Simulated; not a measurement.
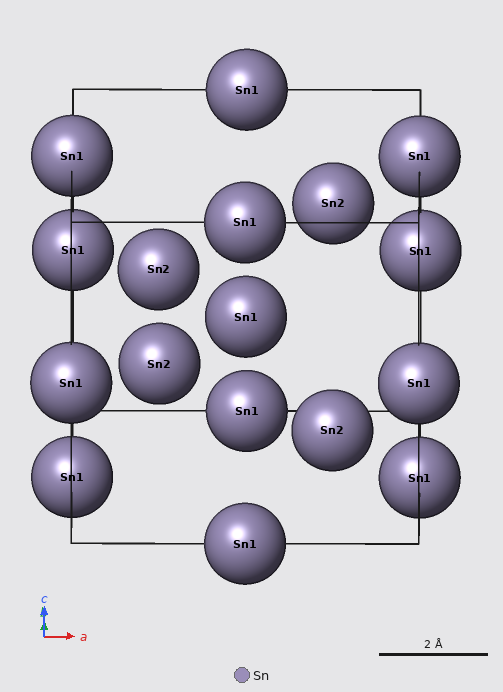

This is a symmetric starting cell of Sn. The picture is a spheres-only view of the conventional cell (4 times the calculation's cell), seen from a free direction. Lengths and directions refer to the drawn axes.

All numbers below come from DFT PBE, scalar-relativistic, plane waves, PAW. Set-up: plane-wave cutoff 420 eV; k-point mesh 12 × 12 × 12; occupations gaussian; smearing width 0.1 eV; no spin polarisation.

The variant: All lengths are scaled by +3.2 % (volume +9.9 %), the atoms keeping their fractional coordinates. No relaxation follows. The starting cell wasn't computed here and needn't be at equilibrium, so the pressure needn't be due to the change alone.

Predict the response.

Answer. Near-neighbour distances before and after: Sn–Sn 2.811 → 2.901 Å. The space group stays Fd-3m (No. 227). The pressure is −0.7 GPa (not all of it need come from the change, since the unchanged cell can be under pressure at this level too). All forces vanish by symmetry.

The changed structure in the same view:

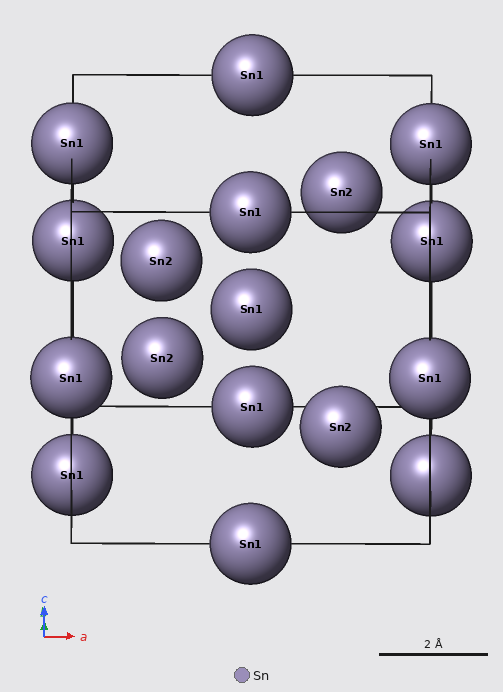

Time and hardware: the PBE single point behind this (2 atoms in its input) took 16 s (wall time) on one thread (processor not recorded). The command was `dft run input.yaml --threads 1 --pin off --max-ram 1331MiB --backend cpu --events-out ev --progress --plain --runs-dir out`. The program was a development build.
